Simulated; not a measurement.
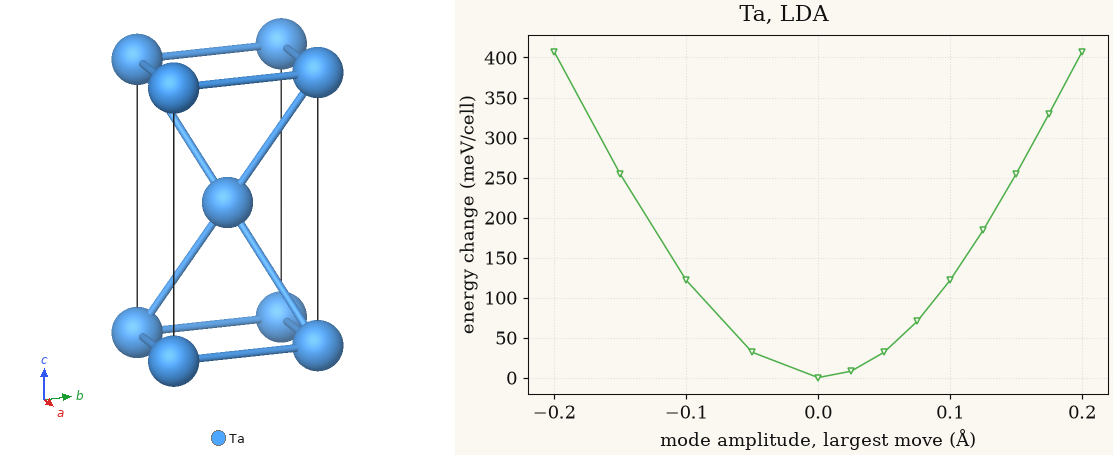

Plotted: energy change against mode amplitude for Ta, space group Im-3m (No. 229). The cell is drawn beside the plot.

Cell as given: a = 2.860 Å, b = 2.860 Å, c = 4.671 Å, α = 90.00°, β = 90.00°, γ = 109.47°; 2 atoms.

Method: a normal mode of the cell frozen into a crystal at growing amplitude, by plane-wave density functional theory with PAW datasets, free energies less that of the undisturbed cell; scalar-relativistic. Level: LDA, no spin polarisation.

- wave cutoff: 420 eV
- k mesh: 18×18×10
- occupations: Gaussian
- smearing width: 0.15 eV
- k shift: (0, 0, 0) (mesh steps)
- start: as given

The points at mode amplitude −0.15, −0.05, 0.1 and 0.2 follow from computed ones by symmetry.

The numbers behind the figure:

```
mode amplitude, largest move (Å)  energy change (meV/cell)
                          -0.200                     407.2
                          -0.150                     254.4
                          -0.100                     121.7
                          -0.050                      31.7
                           0.000                       0.0
                           0.025                       8.0
                           0.050                      31.7
                           0.075                      70.2
                           0.100                     121.7
                           0.125                     184.0
                           0.150                     254.4
                           0.175                     329.8
                           0.200                     407.2
```

Note: reference crystal is not relaxed.

Time and hardware: 9 of the runs behind this (LDA single point; inputs of 2 atoms) needed 8.1 to 11 s of wall time each (median 8.4 s), on 2 threads of Arm Neoverse V1. Launch command: `dft run input.yaml --threads 2 --pin off --max-ram 5120MiB --backend cpu --events-out ev --progress --plain --runs-dir out`. The hosts were shared, and the program was a development build.
